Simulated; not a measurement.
System TlBr (space group Fm-3m, No. 225); source of the atomic positions: the input geometry of an electronic-structure calculation (not necessarily at equilibrium).

```cif
data_structure
_symmetry_space_group_name_H-M 'P 1'
_symmetry_Int_Tables_number 1
_cell_length_a 6.6841
_cell_length_b 6.6841
_cell_length_c 6.6841
_cell_angle_alpha 90.000
_cell_angle_beta 90.000
_cell_angle_gamma 90.000
_cell_volume 298.62
loop_
_atom_site_label
_atom_site_type_symbol
_atom_site_fract_x
_atom_site_fract_y
_atom_site_fract_z
_atom_site_occupancy
Tl1 Tl 0.00000 0.00000 0.00000 1
Br1 Br 0.50000 0.00000 0.00000 1
Tl2 Tl 0.00000 0.50000 0.50000 1
Br2 Br 0.50000 0.50000 0.50000 1
Tl3 Tl 0.50000 0.00000 0.50000 1
Br3 Br 0.00000 0.00000 0.50000 1
Tl4 Tl 0.50000 0.50000 0.00000 1
Br4 Br 0.00000 0.50000 0.00000 1
```

Describe the stacking along [111], with columns A (0, 0), B (1/3, 2/3), C (2/3, 1/3) of the hexagonal mesh spanned by (a − b)/2 and (b − c)/2.

Tl(A) – Br(C) – Tl(B) – Br(A) – Tl(C) – Br(B) (six layers in 11.58 Å).

Br layers alone: CAB, the cubic close-packed type.

Tl: three octahedral sites in each hexagonal cell.

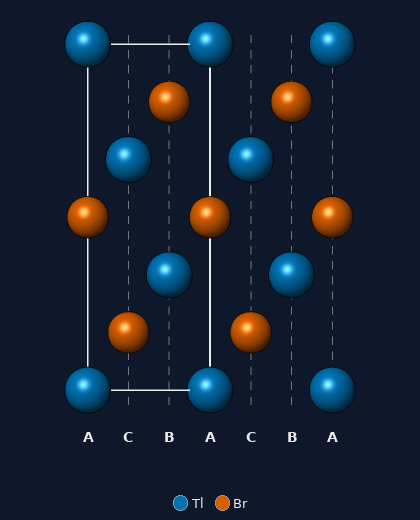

Projection along an edge of the hexagonal mesh, stacking direction [111] upwards. The dashed lines mark the three columns A (0, 0), B (1/3, 2/3) and C (2/3, 1/3). The box is the hexagonal cell of the face-centred cubic lattice. The sequence starts with the first layer at or above the cell's origin.

Run time: the LDA single point behind this (2 atoms in its input) took 1.9 s on one thread (processor not recorded). The program was a development build.
